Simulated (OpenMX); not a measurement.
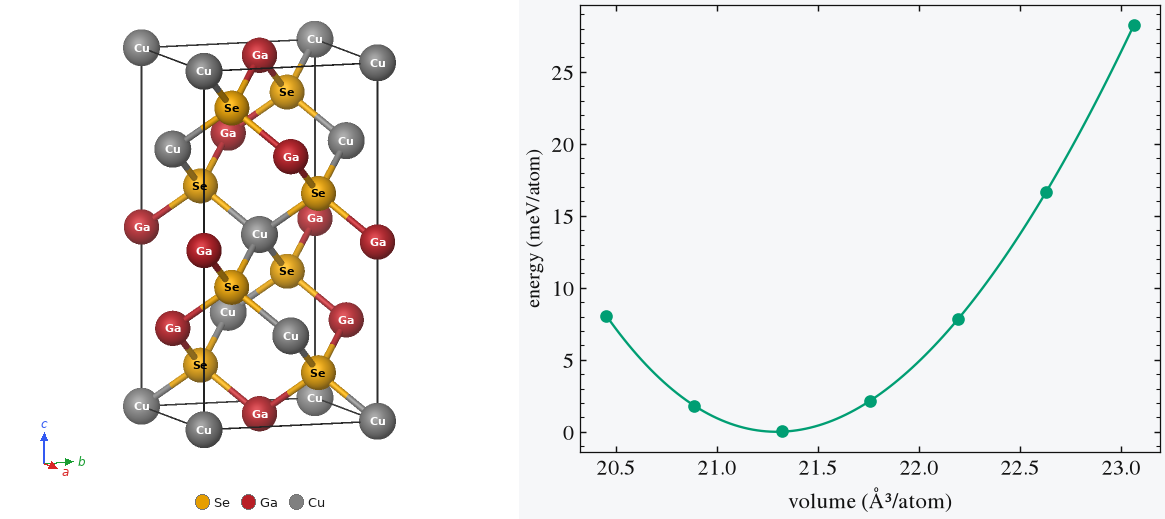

The figure shows the energy against volume for GaCuSe₂, space group I-42d (No. 122). The conventional cell is drawn beside the plot.

Cell as given: a = 6.796 Å, b = 6.796 Å, c = 6.796 Å, α = 131.16°, β = 131.16°, γ = 71.56°; 8 atoms.

Computed with OpenMX 3.8.5: DFT in numerical atomic orbitals with pseudopotentials, no spin polarisation; energies at scaled volumes of the given cell, shape and fractions fixed, counted from the fit's minimum, third-order Birch-Murnaghan fit. Level: LDA.

k mesh 7×7×7; occupations Fermi–Dirac; smearing width 0.05 eV; potentials OpenMX 2013 LDA set; program settings basis standard, basis files Se Se7.0-s3p2d2, basis files Ga Ga7.0-s3p2d2, basis files Cu Cu6.0H-s3p2d2, grid cutoff 6802.85 eV.

> What equilibrium volume and bulk modulus follow from the curve?

A third-order Birch–Murnaghan fit gives V0 = 21.30 Å³/atom, B0 = 71.7 GPa and B′ = 4.6.

Note: few d functions beyond semicore; the atomic fractions, and in a volume scan the shape, are frozen while scaling, which makes layered, chain and framework solids too stiff.

Cost: 7 of the runs behind this (LDA single point; inputs of 8 atoms) took 5.9 to 6.8 min of wall time each (median 6.5 min), on one thread of Intel Xeon 6975P-C (Granite Rapids). Launch command: `openmx GaCuSe2.dat -nt 1 > GaCuSe2.std`. The hosts were shared, so the times are rough.
